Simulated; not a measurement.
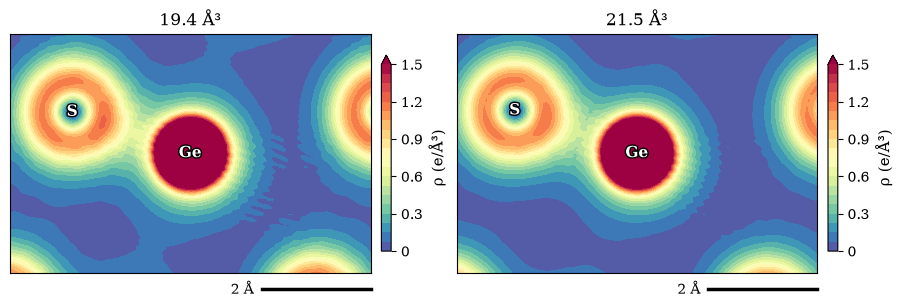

GeS. The valence electron density of cells scaled evenly to different volumes (given per atom above each panel), on the (001) plane of each (indices in the axes of the cell below), at one length scale and on one colour scale.

A structure from a database of computed crystals, not necessarily the ambient phase.

Computed with Kohn-Sham DFT of a periodic cell, PBE, built-in PAW.

The density is the valence pseudo-density of a PAW calculation; it isn't the true density close to the nuclei.

The largest cell:

```
CELL_PARAMETERS angstrom
1.95957 -5.60176 0.00000
1.95957 5.60176 0.00000
0.00000 0.00000 3.91257
ATOMIC_POSITIONS crystal
Ge 0.13830 0.86170 0.25000
Ge 0.86170 0.13830 0.75000
S 0.35090 0.64910 0.25000
S 0.64910 0.35090 0.75000
```

| volume (Å³/atom) | Ge–S contact in the plane (Å) | ρ at its midpoint (e/Å³) | pressure (GPa) | gap on the mesh (eV) | 
| --- | --- | --- | --- | --- |
| 19.41 | 2.303 | 0.616 | 6.2 | 0.56 | 
| 19.82 | 2.319 | ? | ? | ? | 
| 21.47 | 2.382 | 0.561 | −0.8 | 0.93 | 

### Estimate the missing row, and compare with the calculation.

Over the known rows ln ρ falls by 1.18 per Å of Ge–S distance (the line through the two), which gives 0.604 e/Å³ at 2.319 Å; the calculation gives 0.599 e/Å³. For the pressure, a straight line in volume between the neighbouring rows gives 4.8 GPa; the calculation gives 4.5, lower because pressure rises ever faster on compression. For the gap on the mesh, a straight line in volume between the neighbouring rows gives 0.63 eV; the calculation gives 0.64.

Cost: 3 timed runs behind this (PBE single point; inputs of 4 atoms) needed 3.6 to 3.8 s of wall time each, on 2 threads of Arm Neoverse V2. Launch command: `dft run input.yaml --threads 2 --pin off --max-ram 5120MiB --backend cpu --events-out ev --progress --plain --runs-dir out`. The hosts were shared with other jobs. The program was a development build.
